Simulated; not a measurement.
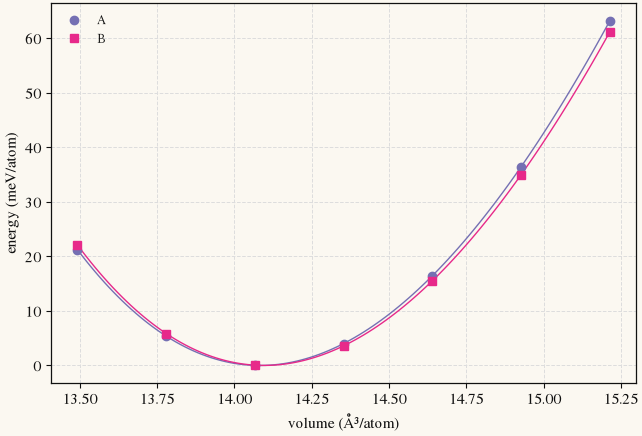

Plotted: energy against volume, with one curve for each functional, for MoP (space group P-6m2). The labels are replaced by letters. In alphabetical order the cases are: HSE06; PBE0.

Calculation: plane-wave DFT, no spin polarisation; energies at scaled volumes of the given cell, shape and fractions fixed, counted from the fit's minimum, third-order Birch-Murnaghan fit. All runs: no spin polarisation.

k mesh 6×6×6; occupations Fermi–Dirac; smearing width 0.05 eV; potentials built-in PAW; wave cutoff 420 eV; density cutoff 1680 eV.

Which letter stands for which functional?

Answer. A: PBE0; B: HSE06.

Note: the atomic fractions, and in a volume scan the shape, are frozen while scaling, which makes layered, chain and framework solids too stiff.

Cost: 16 timed runs behind this (inputs of 2 atoms) needed 14 s to 2.8 min of wall time each (median 18 s), on 2 threads of AMD EPYC 7R13 (Zen 3), plus one NVIDIA H100 GPU for 14 of the runs. The hosts were shared, so the times are rough. The program was a development build.
